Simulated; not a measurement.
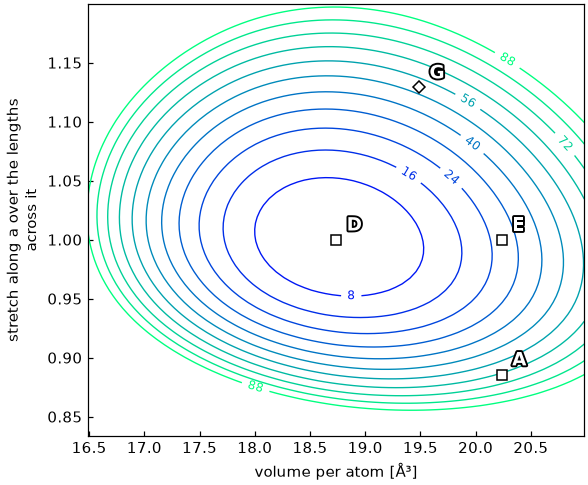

SnO (Pmn2_1, No. 31; 4 atoms in the cell). 
- The energy is mapped over volume and the cell's shape.
- Coordinates scanned: (1) volume per atom; (2) stretch along a over the lengths across it, relative to the relaxed cell.
- Nothing is relaxed (fractional coordinates fixed).
- The grid has 7 × 7 points.
- Points are written as (first, second).
- Energies: meV/atom, counted from the lowest grid point.
- These are results of DFT PBE+D3(BJ), scalar-relativistic, plane waves, PAW, not measurements. Settings: cutoff 520 eV, k-mesh 10×6×8 in the order of the run's cell vectors, gaussian smearing 0.05 eV, no spin polarisation.

In the figure: contour lines labelled in meV/atom (none above 88), lettered points. Between grid points the surface is interpolated.

Q: Is E the lowest point of the computed grid?

A: No. E lies 27 meV/atom above the lowest grid point, which is at (18.74 Å³, 1.000).

Q: What kind of point is each of A, D, E, G: minimum, saddle, maximum or slope?

A: A: on a slope; D: minimum; E: on a slope; G: on a slope. (In these two coordinates alone; a stationary point may lie a little off the grid point.)

Q: Rank the lettered points by energy, lowest first.

A: D (0 meV/atom), E (27 meV/atom), G (51 meV/atom), A (65 meV/atom).

Time and hardware: the run behind this (4 atoms in its input) took 9.1 min of wall time on one thread of Intel Xeon 6975P-C (Granite Rapids). The command was `dft run input.yaml --threads 1 --pin off --max-ram 2048MiB --backend cpu --events-out ev --progress --plain --runs-dir out`. The host was shared, so the time is rough. The program was a development build.
